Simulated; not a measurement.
System: BN, space group Fmm2 (No. 42), 2 atoms in the cell.

Space group Fmm2 (No. 42). a = 2.508 Å, b = 6.673 Å, c = 4.338 Å, α = 90.00°, β = 90.00°, γ = 90.00°
```tsv
atom	site	symmetry	x	y	z
B	4a	mm2	0.5000	0.0000	0.5001
N	4a	mm2	0.5000	0.0000	0.1666
```

Method: DFT PBE+D3(BJ), scalar-relativistic, plane waves, PAW, no spin polarisation, 12×12×12 k mesh, 420 eV cutoff.

What does rigid-band transport give for the Seebeck coefficient?

At 300 K and 10¹⁹ cm⁻³ the Seebeck coefficient is 367 μV/K for holes and −266 μV/K for electrons; the larger size for holes shows the larger density-of-states mass of the valence band. At 300 K it goes from 564 to 59 μV/K for holes and from −461 to −23 μV/K for electrons between 10¹⁸ cm⁻³ and 10²¹ cm⁻³, so its size falls as carriers are added. At 10¹⁹ cm⁻³ the hole value goes from 367 to 528 μV/K on heating to 900 K. The largest power factor over τ is for p type at 10²¹ cm⁻³ and 900 K, about 7.5 × 10¹¹ W m⁻¹ K⁻² s⁻¹.

The bands are interpolated from a finite k mesh, so the values are approximate.

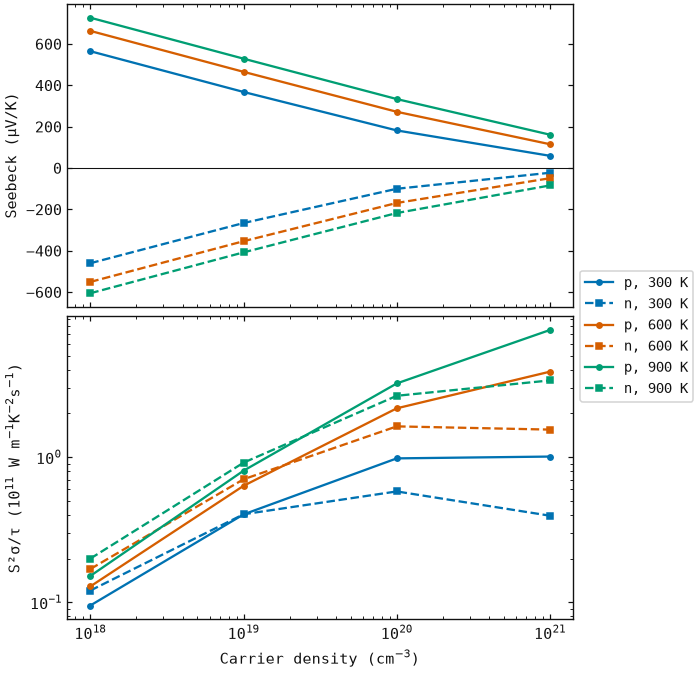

Seebeck coefficient and power factor over the relaxation time against doping (rigid bands, constant relaxation time, mean of three directions).

Cost: the run behind this (2 atoms in its input, 2 SCF iterations) took 11 min of wall time on one thread of Intel Xeon Platinum 8259CL (Skylake/Cascade Lake), with a peak memory of 0.89 GiB. Command: `dft run input.yaml --threads 1 --pin off --max-ram 3072MiB --backend cpu --events-out ev --progress --plain --runs-dir out`. The host was shared with other jobs. The program was a development build.
